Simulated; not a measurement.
# Mending a single-point calculation on Rh

System: Rh (2 atoms in the cell).
Method of run A: DFT, PBE, plane waves, PAW, Ueff = -5 eV on Rh d, no spin polarisation.

The structure derives from a Materials Project entry. Some settings of this run were made unusual or wrong on purpose. Text and figures count atoms from 1; the logs count them from 0 in places.

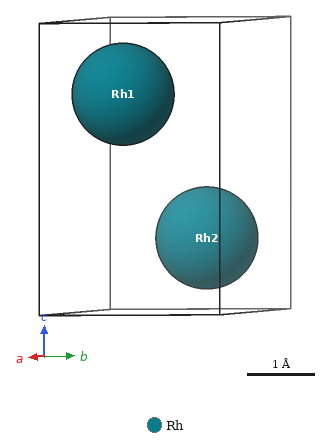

**Figure 1.** The structure as given in the input (spheres-only view of the cell of the calculation, seen at an oblique angle; atoms are numbered from 1 in the order of the input).

The input, run A:
```yaml
crystal:
  lattice:
    - [2.7247891234, 0.0, 0.0]
    - [-1.3623945617, 2.3597366008, 0.0]
    - [0.0, 0.0, 4.3848426969]
  atoms:
    - { symbol: Rh, position: [0.6666666667, 0.3333333333, 0.75] }
    - { symbol: Rh, position: [0.3333333333, 0.6666666667, 0.25] }
basis:
  ecutwfc: 420
kpoints:
  mp_grid: { grid: [24, 24, 14] }
hamiltonian:
  xc: pbe
  hubbard: { sites: [{ species: Rh, l: d, u_eff: -5.0 }] }
scf:
  occupations: { method: gaussian, width: 0.15 }
  max_iter: 50
output:
  forces: true
  eigenvalues: true
  stress: true
```

Command:
```bash
dft run input.yaml --threads 1 --pin off --max-ram 2560MiB --backend cpu --events-out ev --progress --plain --runs-dir out
```

Hardware: 1 thread of Intel Xeon Gold (Sapphire Rapids), 64 GiB of memory available, shared host.

Output, shortened to warnings, some set-up lines, iterations and results (run A):
```
Basis set: ecut = 420 eV, 549 PW (Γ), exchange–correlation on 40×40×60 points (8 copies of the dense FFT grid, shifted against one another)
Symmetry: 24 space group operations
k-points: 488 of 8064
Initial density: superposition of atomic densities (chi_scale 0.1, normalization cell)
[...]
SCF iter   1: F=—  HF=-12815.025800 eV  |F-HF|=—  |Δ(HF+E_count)|=         —  Δρ=1.37e-1  dr2=5.24e0  ethr=3.10e-3  ⟨swp⟩=4.4  Hψ=38419  notcnv=0
SCF iter   2: F=—  HF=-12813.693666 eV  |F-HF|=—  |Δ(HF+E_count)|=    1.33e0  Δρ=5.18e-2  dr2=7.18e-1  ethr=3.10e-3  ⟨swp⟩=2.1  Hψ=21143  notcnv=0  defer=1
SCF iter   3: F=—  HF=-12813.515719 eV  |F-HF|=—  |Δ(HF+E_count)|=   1.78e-1  Δρ=1.35e-2  dr2=1.97e-2  ethr=2.11e-3  ⟨swp⟩=2.0  Hψ=17265  notcnv=0  defer=1
SCF iter   4: F=—  HF=-12813.522089 eV  |F-HF|=—  |Δ(HF+E_count)|=   6.37e-3  Δρ=1.66e-3  dr2=3.62e-4  ethr=5.78e-5  ⟨swp⟩=2.9  Hψ=23890  notcnv=0  defer=1
SCF iter   5: F=—  HF=-12813.522041 eV  |F-HF|=—  |Δ(HF+E_count)|=   4.72e-5  Δρ=5.29e-4  dr2=3.62e-5  ethr=1.07e-6  ⟨swp⟩=2.4  Hψ=18730  notcnv=0  defer=1
SCF iter   6: F=—  HF=-12813.522029 eV  |F-HF|=—  |Δ(HF+E_count)|=   1.25e-5  Δρ=9.09e-5  dr2=7.70e-7  ethr=1.07e-7  ⟨swp⟩=2.1  Hψ=15285  notcnv=0  defer=1
SCF iter   7: F=—  HF=-12813.522029 eV  |F-HF|=—  |Δ(HF+E_count)|=   1.19e-7  Δρ=2.67e-5  dr2=1.27e-7  ethr=2.94e-10  ⟨swp⟩=5.0  Hψ=40510  notcnv=0
SCF iter   8: F=-12813.522029 eV  HF=-12813.522029 eV  |F-HF|=1.27e-11  |Δ(HF+E_count)|=   9.94e-9  Δρ=2.56e-6  dr2=8.31e-10  ethr=2.94e-10  ⟨swp⟩=4.7  Hψ=38121  notcnv=0
SCF 1 converged in 8 iterations: F = -12813.522029 eV  dr2 = 8.31e-10
SCF converged after 8 iterations
Free energy (F): -12813.522029 eV
Harris-Foulkes:  -12813.522029 eV  (|F-HF|=1.27e-11)
Internal energy: -12813.483356 eV  (E = F + TS)
E sigma→0 (E₀):  -12813.502693 eV
Entropy (-TS):   -0.038672 eV (-19.336 meV/atom)
Fermi energy:    22.926893 eV
--- Per-component energies (eV) ---
  E_band       = -177.155379
  E_kinetic    = 1140.981495
  E_local      = -3170.609087  (includes V_loc(G=0)·N_el)
  E_nonlocal   = 704.731591
  E_hartree    = 1109.299374
  E_xc         = -443.246450
  E_vxc        = -556.416599  (∫ρ·V_xc dr)
  E_hubbard    = -8.017572  (on-site DFT+U / exact-exchange correction)
  E_vhub       = 23.934611  (the Hubbard potential's part of the band-sum identity)
  E_paw        = -7171.360232  (= ΣΔE_a)
  E_vpaw       = -538.379357  (= ΣTr[D̂ρ^β])
  E_aug_tail   = 0.001715  (compensation charges beyond the density's cutoff)
  E_ewald      = -4975.264190
  E_smearing   = -0.038672  (= −TS)
  E_closure    = -0.000000  (closes the sum)
  Σ components = -12813.522029   (vs F -12813.522029, Δ=0.00e0)
--- Forces (eV/Å), atoms counted from 1 ---
  atom   1  Rh    -0.00000000     0.00000000     0.00000000
  atom   2  Rh     0.00000000    -0.00000000     0.00000000
  max |Σ_I F_I| component: 9.25e-18 eV/Å
--- Stress (GPa, compression-positive) ---
        2.087411      -0.000000       0.000000
        0.000000       2.087411       0.000000
        0.000000       0.000000       3.381072
  P = ⅓ Tr σ = 2.5186 GPa (25.186 kbar)
Occupation matrices written to [file]
```

**What should be changed in this input?**

The input was spoiled on purpose: an enormous or negative U (`hamiltonian.hubbard`). Such a U lies far outside the physical range. The program still converged; that alone doesn't make its numbers results for the intended system.

A run of the same system that converges differs from this input as follows (lines with − go, lines with + come):
```diff
-  hubbard: { sites: [{ species: Rh, l: d, u_eff: -5.0 }] }
-  max_iter: 50
+  write_density: true
+  write_potential: true
+  elf: true
+  volumetric_format: npy
```

Output, shortened to warnings, some set-up lines, iterations and results (run B):
```
Basis set: ecut = 420 eV, 549 PW (Γ), exchange–correlation on 40×40×60 points (8 copies of the dense FFT grid, shifted against one another)
Symmetry: 24 space group operations
k-points: 488 of 8064
Initial density: superposition of atomic densities (neutral atoms: chi_scale 0, normalization atom), corrected by the library's trained network
[...]
SCF iter   1: F=—  HF=-12805.717825 eV  |F-HF|=—  |Δ(HF+E_count)|=         —  Δρ=7.34e-3  dr2=2.46e-3  ethr=1.77e-3  ⟨swp⟩=4.6  Hψ=38624  notcnv=0
SCF iter   2: F=—  HF=-12805.720422 eV  |F-HF|=—  |Δ(HF+E_count)|=   2.60e-3  Δρ=4.10e-3  dr2=8.51e-4  ethr=7.25e-6  ⟨swp⟩=2.0  Hψ=18541  notcnv=0
SCF iter   3: F=—  HF=-12805.721071 eV  |F-HF|=—  |Δ(HF+E_count)|=   6.50e-4  Δρ=5.72e-4  dr2=7.14e-5  ethr=2.50e-6  ⟨swp⟩=2.0  Hψ=14407  notcnv=0
SCF iter   4: F=—  HF=-12805.721064 eV  |F-HF|=—  |Δ(HF+E_count)|=   7.05e-6  Δρ=1.94e-4  dr2=2.76e-6  ethr=2.10e-7  ⟨swp⟩=2.1  Hψ=14831  notcnv=0
SCF iter   5: F=—  HF=-12805.721066 eV  |F-HF|=—  |Δ(HF+E_count)|=   1.25e-6  Δρ=4.68e-5  dr2=4.84e-7  ethr=8.12e-9  ⟨swp⟩=2.0  Hψ=14731  notcnv=0
SCF iter   6: F=-12805.721065 eV  HF=-12805.721065 eV  |F-HF|=4.66e-8  |Δ(HF+E_count)|=   1.08e-7  Δρ=1.65e-5  dr2=6.33e-8  ethr=2.94e-10  ⟨swp⟩=7.1  Hψ=59855  notcnv=0
SCF 1 converged in 6 iterations: F = -12805.721065 eV  dr2 = 6.33e-8
SCF converged after 6 iterations
Free energy (F): -12805.721065 eV
Harris-Foulkes:  -12805.721065 eV  (|F-HF|=4.66e-8)
Internal energy: -12805.682828 eV  (E = F + TS)
E sigma→0 (E₀):  -12805.701947 eV
Entropy (-TS):   -0.038237 eV (-19.119 meV/atom)
Fermi energy:    21.781552 eV
--- Per-component energies (eV) ---
  E_band       = -190.718071
  E_kinetic    = 1145.648277
  E_local      = -3189.372426  (includes V_loc(G=0)·N_el)
  E_nonlocal   = 709.287146
  E_hartree    = 1121.238917
  E_xc         = -443.431918
  E_vxc        = -556.640405  (∫ρ·V_xc dr)
  E_paw        = -7173.790363  (= ΣΔE_a)
  E_vpaw       = -542.136568  (= ΣTr[D̂ρ^β])
  E_aug_tail   = 0.001728  (compensation charges beyond the density's cutoff)
  E_ewald      = -4975.264190
  E_smearing   = -0.038237  (= −TS)
  E_closure    = 0.000000  (closes the sum)
  Σ components = -12805.721065   (vs F -12805.721065, Δ=0.00e0)
--- Forces (eV/Å), atoms counted from 1 ---
  atom   1  Rh    -0.00000000     0.00000000     0.00000000
  atom   2  Rh    -0.00000000    -0.00000000     0.00000000
  max |Σ_I F_I| component: 1.39e-17 eV/Å
--- Stress (GPa, compression-positive) ---
       -0.050055       0.000000       0.000000
        0.000000      -0.050055       0.000000
        0.000000       0.000000       0.500308
  P = ⅓ Tr σ = 0.1334 GPa (1.334 kbar)
```

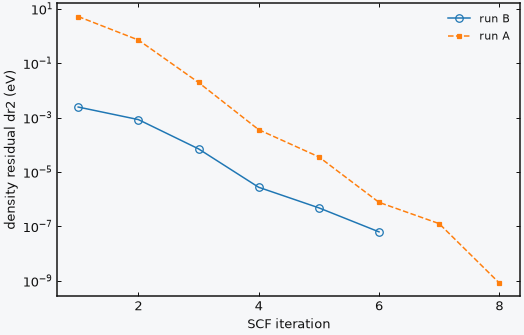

**Figure 2.** Convergence of the two runs: density residual dr2 against the SCF iteration. Run B takes 6 iterations in all, and run A takes 8.

The two runs side by side:

| quantity | run A | run B |
| --- | --- | --- |
| outcome | converged | converged |
| free energy per atom (eV) | −6406.7610 | −6402.8605 |
| energy per atom, smearing taken to zero (eV) | −6406.7513 | −6402.8510 |
| gap on the mesh (eV) | 0.00 | 0.00 |
| pressure (GPa) | 2.52 | 0.13 |
| largest force (eV/Å) | 0.000 | 0.000 |
| SCF iterations | 8 | 6 |
| irreducible k-points | 488 | 488 |
| plane waves at Γ | 549 | 549 |
| wall time (shared host) | 17 s | 12 s |

The total energies belong to different models, so their difference says nothing on which is more stable or more accurate. The pressure goes from 2.52 to 0.13 GPa. The SCF takes 6 iterations against 8. On the same kind of shared host run B took about 0.69 times as long. The two runs start from different initial densities, which also moves the count.
